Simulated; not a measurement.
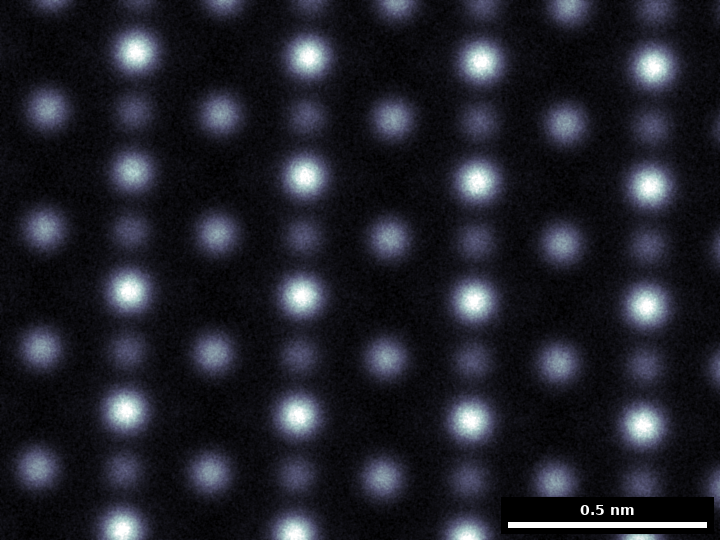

Dark-field STEM-like image of CeCo$_{3}$B$_{2}$ (P6/mmm, No. 191) along [100]. Simulation: incoherent imaging, intensity Z^1.8 per atom, probe width 0.71 Å, thin sample. The probe carries 25 % of its weight in a tail 2.5 times as wide. The display is stretched by a gamma of 0.8; percentages refer to the linear signal. Shot noise was added.

The sample is 3 repeats (15.1 Å) thick. One point defect was put into the perfect crystal, without relaxing the atoms around it. Brightness is counted from the darkest point of the image. Host structure: coordinates from a relaxation (final pressure about 23 GPa) with the program, DFT, PAW plane waves, pbe+U.

Question: Where is the defect (in Å from the left and the top edge), and what does its contrast suggest?

Answer: At about 3 Å from the left and 4 Å from the top. The column is dimmer, which points to a vacancy or a lighter atom. The column holds 3 atoms (Ce) through the sample, and one Ce atom is missing, so its peak drops to about 65 % of that of its equals.

Timing: the run behind this (6 atoms in its input) needed 2.4 min on 2 threads of Arm Neoverse V2. Command: `dft run input.yaml --threads 2 --pin off --max-ram 4096MiB --backend cpu --events-out ev --progress --plain --runs-dir out`. The host was shared, so the time is rough. The program was a development build.
